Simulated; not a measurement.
**Single-point calculation, with input and output: WSi6 (part 2 of 2)**

WSi6 (slab, 7 atoms in the cell); DFT PBEsol, scalar-relativistic, plane waves, PAW, spin-polarised; cutoff 420 eV, 9×9×1 k-mesh, Gaussian smearing of 0.05 eV, collinear spins. The structure derives from a Materials Project entry. It belongs to a series of runs on one base structure; here: W lifted by +0.30 A from its best place.

**What the program printed, continued**
```
SCF iter   1: F=—  HF=-13980.165822 eV  |F-HF|=—  |Δ(HF+E_count)|=         —  Δρ=2.07e-7 (↑2.07e-7 ↓1.70e-7)  dr2=2.65e-9  dr2_m=3.42e-11  M=0.146 μB ∫|m|=1.610 μB  ethr=6.98e-12  p=0.042 e·Å  D=2.29e-2 V/Å  ΔV_dip=-0.60 eV  dr2_dipole=1.05e-9  V_vac-E_F(+/−)=4.27/4.87 eV  ⟨swp⟩=1.0  Hψ=4325  notcnv=0
efield: sawtooth ramp at fractional position 0.9578 (kept from the solve that this one continues, or follows in the run), width 0.0400; the density the first Hamiltonian is built on has a dipole p = 0.042 e·Å; the dipole correction subtracts the counter field D = 2.29e-2 V/Å, which shifts the + side's vacuum level by -0.60 eV against the − side's; the planar-averaged density in the ramp window peaks in size at 9.4e-7 e/Å³
preconditioner: auto → LDOS  [metal: Δε(μ)=0.043 eV  Ē_g=7.077 eV  σ=0.050 eV  W_gap=0.42  n_scr=20 (ndim 8)  ℏωp=11.2 eV  f_vac=0.532  D(μ)=3.86/eV (n_scr^D=12)]
spin=Collinear: LDOS preconditioning applied to the charge; magnetization (m = ρ↑ − ρ↓) channel mixes plain (no charge-response kernel on spin).
SCF iter   2: F=—  HF=-13980.440271 eV  |F-HF|=—  |Δ(HF+E_count)|=   2.74e-1  Δρ=9.55e-3 (↑9.55e-3 ↓2.88e-3)  dr2=1.36e1  dr2_m=4.24e-2  M=0.571 μB ∫|m|=1.112 μB  ethr=2.63e-6  p=-0.039 e·Å  D=-2.13e-2 V/Å  ΔV_dip=0.56 eV  dr2_dipole=7.58e0  V_vac-E_F(+/−)=4.83/4.27 eV  ⟨swp⟩=1.0  Hψ=4116  notcnv=0
SCF iter   3: F=—  HF=-13980.170334 eV  |F-HF|=—  |Δ(HF+E_count)|=   2.70e-1  Δρ=7.99e-4 (↑6.36e-4 ↓7.99e-4)  dr2=1.91e-1  dr2_m=4.60e-4  M=0.271 μB ∫|m|=1.809 μB  ethr=2.63e-6  p=0.045 e·Å  D=2.46e-2 V/Å  ΔV_dip=-0.64 eV  dr2_dipole=8.69e-2  V_vac-E_F(+/−)=4.35/4.99 eV  ⟨swp⟩=1.0  Hψ=2347  notcnv=0
SCF iter   4: F=—  HF=-13980.166324 eV  |F-HF|=—  |Δ(HF+E_count)|=   4.01e-3  Δρ=4.28e-4 (↑4.28e-4 ↓2.53e-4)  dr2=2.23e-2  dr2_m=4.15e-5  M=0.172 μB ∫|m|=1.619 μB  ethr=2.63e-6  p=0.042 e·Å  D=2.29e-2 V/Å  ΔV_dip=-0.60 eV  dr2_dipole=1.00e-2  V_vac-E_F(+/−)=4.26/4.85 eV  ⟨swp⟩=1.0  Hψ=1937  notcnv=0
an SCF along what the orbitals of the run's state read of its open shells (or to have them read: on a GPU, or by another smearing), with the run's symmetry operations kept, reached no lower state that the run goes on to. This is no proof of a minimum
WARN: The output density's exchange-correlation potential varies sharply where the density is thin. Do not read a vacuum level from v_tot or v_xc, or from such a field of the output density. On a cell that repeats whose density bears no net charge and no dipole along the vacuum's axis use v_es (v_loc + v_h of the components); under efield.dipole_correction with no amplitude use v_es + v_field, which holds any external_charges[].barrier, or the levels of the report's work_function block, which leave it out; under a non-zero efield.amplitude the vacuum is tilted and has no level; on a cell that repeats and bears such a dipole with no correction it is tilted too, and efield.dipole_correction with no amplitude gives each side of its ramp a level where efield: is served; in a cell that repeats whose density bears a net charge (total_charge, or a fill off its count) it is curved and has none; of a slab under crystal.periodic whose density bears no net charge use v_es, which has a level on each side, short of where the two are joined; of another it falls or rises all the way out and has none; of a slab beside external_charges read slab_vacuum_level instead, which it has where they leave it neutral. The grid or the basis barely resolves most such structure, and the values can differ between equally converged runs; as a rule a tighter scf.convergence.dr2_threshold does not remove it. Where the density itself ripples (under the LDA too) a higher basis.ecutwfc lessens it. The files hold the spikes' plane waves up to the density's cutoff. Files: v_tot_of_output_density and the like, and their columns of v_z.tsv (output.write_potential); v_xc_of_output_density and the like, and their columns of v_comp_z.tsv (output.write_potential_components). Measured: with its Gaussian average of σ = 0.25 Å subtracted twice, the exchange-correlation potential is over 0.1 eV at 69 of the grid points where the equally averaged density (valence and model cores) is under 1e-3 e/Å³, and 0.230 eV at the most among them, at an averaged density of 8.8e-9 e/Å³. The input density's (outcome.potential() and, of a run that writes arrays, v_tot and v_xc) is over 0.1 eV, so measured, at 11 points of its own thin density, 0.433 eV at the most. See output.write_potential in the manual, Limitations
SCF converged after 16 iterations
Magnetization: 0.1458 μB (19.0729 up, 18.9271 down)
Absolute magnetization: 1.6124 μB (∫|ρ↑−ρ↓|, with the PAW one-centre terms)
Spin contamination: 0.6722 ħ² per cell (⟨S²⟩ above its minimum at these occupations)
Per-site moments (μB) at R_I (Å): [(-0.1696545508913502, 0.9684117030006766), (-0.022310939200160113, 0.9684117030006766), (-0.040922179575122536, 0.9636467156920722), (-0.01555741252484948, 0.9636467156920722), (-0.015955156492170965, 0.9519986776602718), (0.01555788168112531, 0.9519986776602718), (0.42588256704918953, 0.9953323957947119)]
Free energy (F): -13980.165822 eV
Harris-Foulkes:  -13980.165822 eV  (|F-HF|=2.76e-9)
Internal energy: -13980.160998 eV  (E = F + TS)
E sigma→0 (E₀):  -13980.163410 eV
Entropy (-TS):   -0.004824 eV (-0.689 meV/atom)
Fermi energy:    0.674749 eV
Dipole field:    D = 0.022948 V/Å  (p = 0.041970 e·Å, saw-weighted, corrected)
Work function:   Φ+ = 4.2680 eV   Φ− = 4.8674 eV
Levels:          The Fermi level and band energies are counted from a zero that moves with the ramp; work functions are not
--- Per-component energies (eV) ---
  E_band       = -492.788037
  E_kinetic    = 695.081667
  E_local      = -18534.737147  (includes V_loc(G=0)·N_el)
  E_nonlocal   = 162.827638
  E_hartree    = 8922.646492
  E_xc         = -591.589839
  E_vxc        = -517.332766  (∫ρ·V_xc dr)
  E_paw        = -11430.459534  (= ΣΔE_a)
  E_vpaw       = -142.893715  (= ΣTr[D̂ρ^β])
  E_aug_tail   = -0.000020  (compensation charges beyond the density's cutoff)
  E_efield     = 0.000482  (sawtooth field / dipole correction)
  E_vefield    = -1.030601  (∫n·V_field dr)
  E_ewald      = 6795.658108
  E_core_change = 0.411156  (= ΣΔE_core)
  E_smearing   = -0.004824  (= −TS)
  E_closure    = 0.000000  (closes the sum)
  Σ components = -13980.165822   (vs F -13980.165822, Δ=0.00e0)
--- Forces (eV/Å), atoms counted from 1 ---
  atom   1  Si    -0.00000000    -0.00000000     0.46191201
  atom   2  Si     0.00000000     0.00000000    -0.70253179
  atom   3  Si     0.00000000     0.00000000     0.21665553
  atom   4  Si     0.00000000    -0.00000000     0.52769581
  atom   5  Si     0.00000000    -0.00000000     0.08020356
  atom   6  Si     0.00000000    -0.00000000     0.93106342
  atom   7  W     -0.00000000     0.00000000    -1.51502245
  max |Σ_I F_I| component: 2.39e-5 eV/Å
--- Stress (GPa, compression-positive) ---
        0.746926      -0.000000      -0.000000
        0.000000       0.746926      -0.000000
       -0.000000      -0.000000      -1.380311
  P = ⅓ Tr σ = 0.0378 GPa (0.378 kbar)
--- Band table (eV; the first three rows and the last of 24) ---
  k-point 0 ↑: bands = ["-73.2532", "-37.7137", "-37.5383", "-37.5383", "-11.9893", "-10.7916", "-9.5398", "-6.1110", "-3.9951", "-3.3924", "-3.3924", "-1.3989", "-1.0851", "-1.0851", "-0.3866", "-0.3866", "-0.2334", "0.6101", "0.6101", "1.1488", "1.4577", "2.1604", "2.1604", "2.5443", "3.4113", "3.4113", "3.7768", "4.1710"]
  k-point 1 ↑: bands = ["-73.2531", "-37.7130", "-37.5439", "-37.5397", "-11.8350", "-10.6446", "-9.3924", "-5.9976", "-4.0578", "-3.8328", "-3.4232", "-1.6005", "-1.4318", "-1.2152", "-1.0510", "-0.6337", "-0.2910", "0.0852", "0.3532", "1.0254", "1.8092", "2.2641", "2.4815", "2.9339", "3.6753", "3.8571", "3.8867", "4.1722"]
  k-point 2 ↑: bands = ["-73.2528", "-37.7111", "-37.5580", "-37.5432", "-11.3844", "-10.2122", "-8.9586", "-5.9316", "-4.9927", "-3.8941", "-3.5353", "-2.7696", "-2.3277", "-1.7276", "-1.1985", "-1.0314", "-0.7271", "-0.1446", "0.3104", "0.9225", "1.6817", "2.3947", "2.4182", "2.9481", "3.5933", "4.4715", "4.6207", "4.8078"]
  k-point 11 ↓: bands = ["-73.0033", "-37.3162", "-37.3125", "-37.2104", "-8.9266", "-8.5163", "-8.0387", "-7.1612", "-6.5095", "-6.0822", "-5.3963", "-3.9991", "-2.9592", "-2.7944", "-2.5315", "-1.6841", "-0.7894", "0.2038", "0.2758", "0.8551", "2.2127", "2.3047", "3.0708", "3.2893", "3.3758", "4.1445", "5.4230", "6.1678"]
--- Löwdin populations: 7 sites ---
  site symbol       q [e]    m [muB]
     0     Si      3.9514    -0.5553
     1     Si      3.9829     0.0040
     2     Si      3.9555    -0.0981
     3     Si      3.9551    -0.0328
     4     Si      3.8195    -0.0338
     5     Si      4.0135     0.0398
     6      W     13.8629     0.8139
  spilling = 0.012081 (of n_electrons = 38.000000)
```

**File populations.tsv**
```
# site	symbol	l	j	q_up	q_dn
# orbitals = lowdin
# n_electrons = 38.000000
# spilling = 0.012081
0	Si	0_3S	-	0.636891	0.704902
0	Si	1_3P	-	1.061185	1.548450
1	Si	0_3S	-	0.597506	0.595776
1	Si	1_3P	-	1.395950	1.393710
2	Si	0_3S	-	0.596909	0.611458
2	Si	1_3P	-	1.331815	1.415354
3	Si	0_3S	-	0.598318	0.604222
3	Si	1_3P	-	1.362846	1.389727
4	Si	0_3S	-	0.554587	0.567684
4	Si	1_3P	-	1.338232	1.358982
5	Si	0_3S	-	0.552675	0.545600
5	Si	1_3P	-	1.473959	1.441269
6	W	0_5S	-	0.979385	0.979542
6	W	0_6S	-	0.383287	0.290104
6	W	1_5P	-	2.985436	2.985526
6	W	2_5D	-	2.990303	2.269339
```

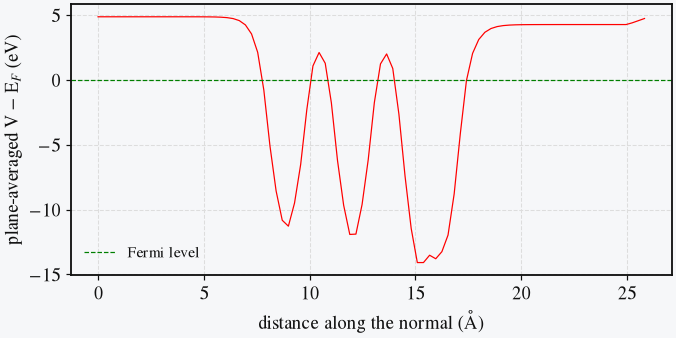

*Plane average of the electrostatic potential energy of an electron across the cell, from the Fermi level.*

The vacuum level lies 4.27 eV above the Fermi level on the upper side and 4.87 eV on the lower.

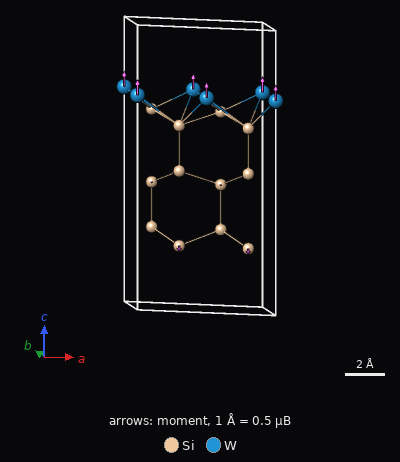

*Magnetic moments of the sites as pink arrows (ball-and-stick view of the 2 × 1 repeat of the cell, with the vacuum cut short, seen slightly off an axis); small moments hardly show. The run is collinear, so the axis drawn is arbitrary.*

Site moments: W7 (0.43 μB); Si1 (−0.17 μB). They are counted near the atoms and needn't add up to the moment of the cell. Atoms are counted from 1 in the order of the input.

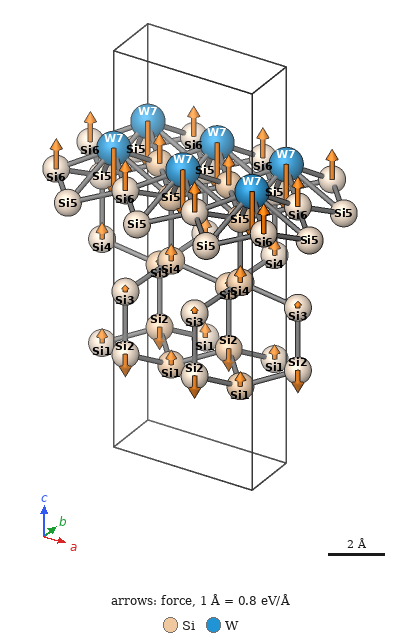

*Forces on the atoms as orange arrows (ball-and-stick view of the 2 × 1 repeat of the cell, with the vacuum cut short, seen slightly off an axis; neighbours outside the cell are drawn fainter; atoms are numbered from 1 in the order of the input); the smallest are left out.*

The largest act on W7 (1.52 eV/Å); Si6 (0.93 eV/Å); Si2 (0.70 eV/Å); Si4 (0.53 eV/Å), among others. The geometry is not a stationary point of this energy.

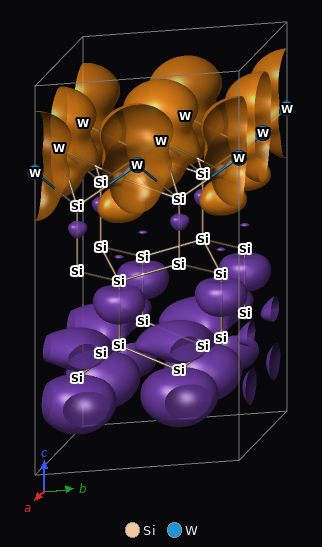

*Isosurfaces of the magnetisation density (up minus down) at +0.01 (orange) and −0.01 e/Å³ (purple), seen slightly off an axis. Sticks mark near contacts.*

The largest spin moments sit on W: +0.4 μB in one cell of 7 atoms: a single local moment. The cell of the calculation (7 atoms) carries 0.1 μB net. The fields are those of the smooth PAW valence density.

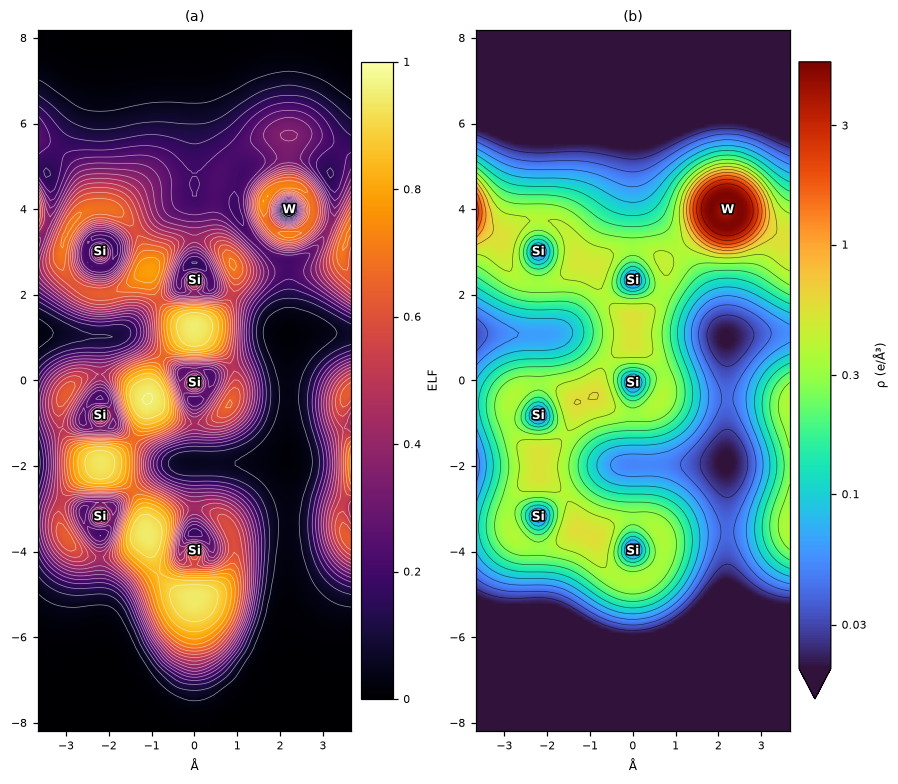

*(a) ELF; (b) valence electron density on the (110) plane of the calculation cell, a cut from vacuum to vacuum.*

Atoms in the plane: Si and W. Si–Si (2.31 Å): the density is about 0.5 e/Å³ at the midpoint, a local maximum along the line; the ELF peaks at about 0.80 between the atoms (a covalent bond). Si–Si (2.37 Å): ρ is about 0.53 e/Å³ halfway, a local maximum along the line; the ELF peaks at about 0.95 between the atoms, which marks a covalent bond. Si–W (2.75 Å): ρ is about 0.37 e/Å³ halfway; the ELF is about 0.45 at the midpoint. The density dies away to nearly zero in the vacuum. The strong features right at W lie inside the PAW spheres (semicore, d or f shells) and say nothing about bonding.

This output came from the following input.

**Input file**
```yaml
crystal:
  lattice:
    - [3.8248883545, 0.0, 0.0]
    - [-1.9124441773, 3.3124504817, 0.0]
    - [0.0, 0.0, 26.1211317213]
  atoms:
    - { symbol: Si, position: [0.6666666667, 0.3333333333, 0.325407034] }
    - { symbol: Si, position: [0.3333333333, 0.6666666667, 0.3559122531] }
    - { symbol: Si, position: [0.3333333333, 0.6666666667, 0.44646421] }
    - { symbol: Si, position: [0.6666666667, 0.3333333333, 0.4756407863] }
    - { symbol: Si, position: [0.6666666667, 0.3333333333, 0.5672640819] }
    - { symbol: Si, position: [0.3333333333, 0.6666666667, 0.592936641] }
    - { symbol: W, position: [1.0, 1.0, 0.63016448], spin: 4.0 }
basis:
  ecutwfc: 420
kpoints:
  mp_grid: { grid: [9, 9, 1] }
hamiltonian:
  xc: pbesol
scf:
  occupations: { method: gaussian, width: 0.05 }
output:
  forces: true
  stress: true
  eigenvalues: true
  populations: true
  write_density: true
  write_potential: true
  elf: true
  volumetric_format: npy
magnetization:
  spin_polarized: true
efield:
  axis: 3
  dipole_correction: true
  ramp_width: 0.04
```

Run as:
```bash
dft run input.yaml --threads 1 --pin off --max-ram 2560MiB --backend cpu --events-out ev --progress --plain --runs-dir out
```

**Results in brief**

```tsv
quantity	value
outcome	converged
electrons treated	38
free energy	−13980.1658 eV
work function, top face	4.27 eV
work function, bottom face	4.87 eV
Fermi energy	0.675 eV
gap on the k-point mesh	none (metallic)
net moment of the cell	0.15 μB
integrated absolute moment	1.61 μB
work function (upper face)	4.27 eV
largest force (length of the vector)	1.515 eV/Å
hardware	1 thread of Arm Neoverse V2, 24 GiB of memory available, shared host
wall time	89 s
peak memory	0.8 GiB
```

**Remarks**

Warnings of the run: the exchange-correlation potential is rough where the density is thin. Spin–orbit coupling is left out, which matters for W.
